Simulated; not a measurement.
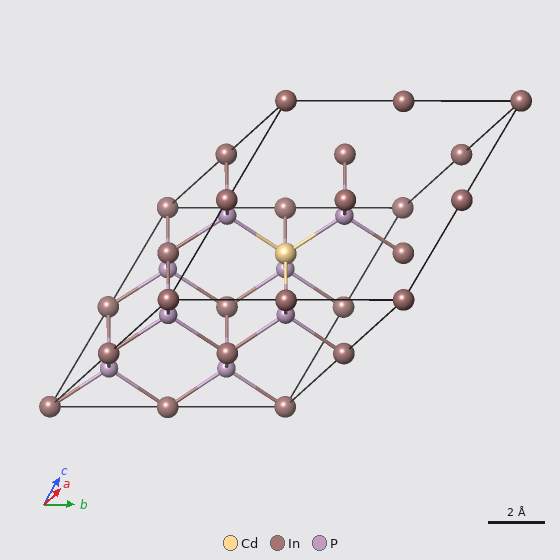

Drawn in the ball-and-stick manner and seen from a general direction. The lines enclose the supercell; boundary atoms appear with their images. The host is InP, in a cell of 16 sites, and the cell is neutral.

Question: Spot the defect.

Answer: Cadmium on an indium site (a substitutional impurity). It is bonded to four P in a tetrahedral arrangement at about 2.6 Å.

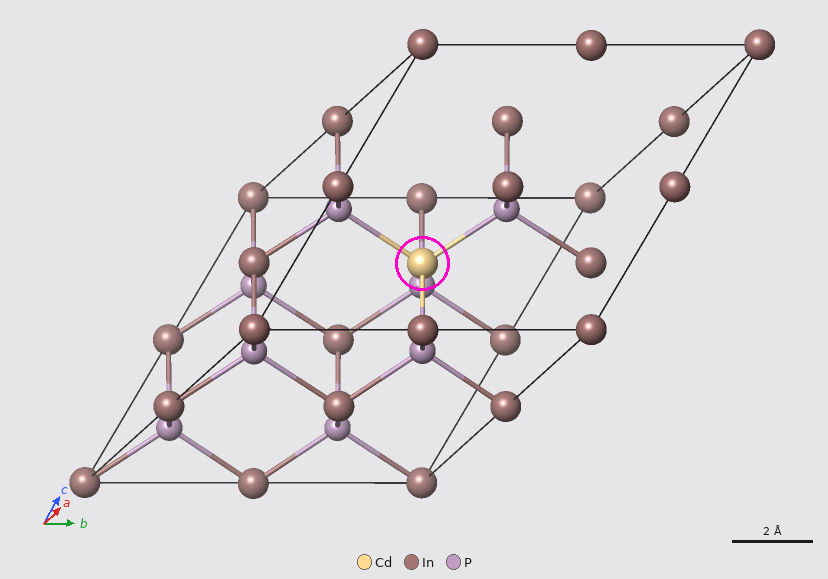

The same cell with a ring at the defect's site.

The atoms were relaxed in the host's cell with DFT PBE, scalar-relativistic, plane waves, PAW.

The PBE relaxation behind this (16 atoms in its input) took 10 min (wall time) on 4 threads of Intel Xeon at 2.1 GHz (Emerald Rapids), with a peak memory of 1.7 GiB. The machine was shared with other jobs. The program was a development build.
